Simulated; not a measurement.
```yaml
crystal:
  lattice:
    - [7.49780, 0.00000, 0.00000]
    - [0.00000, 7.49780, 0.00000]
    - [0.00000, 0.00000, 7.49780]
  atoms:
    - { symbol: Ca, position: [0.00000, 0.00000, 0.00000] }
    - { symbol: Ca, position: [0.50000, 0.50000, 0.50000] }
    - { symbol: Ti, position: [0.25000, 0.25000, 0.25000] }
    - { symbol: Ti, position: [0.75000, 0.75000, 0.75000] }
    - { symbol: Ti, position: [0.25000, 0.25000, 0.75000] }
    - { symbol: Ti, position: [0.75000, 0.75000, 0.25000] }
    - { symbol: Ti, position: [0.75000, 0.25000, 0.25000] }
    - { symbol: Ti, position: [0.25000, 0.75000, 0.75000] }
    - { symbol: Ti, position: [0.25000, 0.75000, 0.25000] }
    - { symbol: Ti, position: [0.75000, 0.25000, 0.75000] }
    - { symbol: Pd, position: [0.50000, 0.00000, 0.00000] }
    - { symbol: Pd, position: [0.00000, 0.50000, 0.50000] }
    - { symbol: Pd, position: [0.00000, 0.50000, 0.00000] }
    - { symbol: Pd, position: [0.50000, 0.00000, 0.50000] }
    - { symbol: Pd, position: [0.00000, 0.00000, 0.50000] }
    - { symbol: Pd, position: [0.50000, 0.50000, 0.00000] }
    - { symbol: O, position: [0.29436, 0.17824, 0.00000] }
    - { symbol: O, position: [0.79436, 0.67824, 0.50000] }
    - { symbol: O, position: [0.20564, 0.32176, 0.50000] }
    - { symbol: O, position: [0.70564, 0.82176, 0.00000] }
    - { symbol: O, position: [0.29436, 0.82176, 0.00000] }
    - { symbol: O, position: [0.79436, 0.32176, 0.50000] }
    - { symbol: O, position: [0.70564, 0.17824, 0.00000] }
    - { symbol: O, position: [0.20564, 0.67824, 0.50000] }
    - { symbol: O, position: [0.00000, 0.29436, 0.17824] }
    - { symbol: O, position: [0.50000, 0.79436, 0.67824] }
    - { symbol: O, position: [0.50000, 0.20564, 0.32176] }
    - { symbol: O, position: [0.00000, 0.70564, 0.82176] }
    - { symbol: O, position: [0.00000, 0.29436, 0.82176] }
    - { symbol: O, position: [0.50000, 0.79436, 0.32176] }
    - { symbol: O, position: [0.00000, 0.70564, 0.17824] }
    - { symbol: O, position: [0.50000, 0.20564, 0.67824] }
    - { symbol: O, position: [0.17824, 0.00000, 0.29436] }
    - { symbol: O, position: [0.67824, 0.50000, 0.79436] }
    - { symbol: O, position: [0.32176, 0.50000, 0.20564] }
    - { symbol: O, position: [0.82176, 0.00000, 0.70564] }
    - { symbol: O, position: [0.82176, 0.00000, 0.29436] }
    - { symbol: O, position: [0.32176, 0.50000, 0.79436] }
    - { symbol: O, position: [0.17824, 0.00000, 0.70564] }
    - { symbol: O, position: [0.67824, 0.50000, 0.20564] }
```

Space group Im-3; computed pressure about 5 GPa in this cell; computed without spin polarisation.

Theory: DFT, PBE, plane-wave PAW, default files, scalar-relativistic.

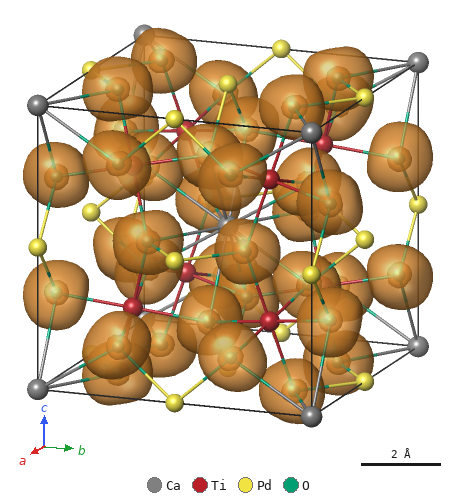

CaTi4Pd3O12. Isosurface of the ELF at 0.65 (orange), seen slightly off an axis. Core shells and regions of very low density are left out. Sticks mark near contacts.

Core electrons are frozen (PAW), and the valence fields are smoothed inside the atomic spheres.

Identify the bonds, lone pairs and shells in this picture.

The ELF exceeds this value in 24 regions wrapped around O (the valence shell of each), counted in one cell of 40 atoms. Any copies at cell faces, edges or corners count once. Along the contacts the grid gives the following. Ti–O (1.98 Å): the ELF peaks at about 0.85 in the valence shell of O, 0.6 Å from its nucleus, and is about 0.20 at the midpoint (no shared electron pair shows on this line). Pd–O (2.04 Å): the ELF peaks at about 0.80 in the valence shell of O, 0.6 Å from its nucleus, and is about 0.15 at the midpoint: no localised pair shows between them.

Time and hardware: the run behind this (20 atoms in its input) needed 65 s on one thread of Arm Neoverse V1. Launch command: `dft run input.yaml --threads 1 --pin off --max-ram 2560MiB --backend cpu --events-out ev --progress --plain --runs-dir out`. The host was shared with other jobs. The program was a development build.
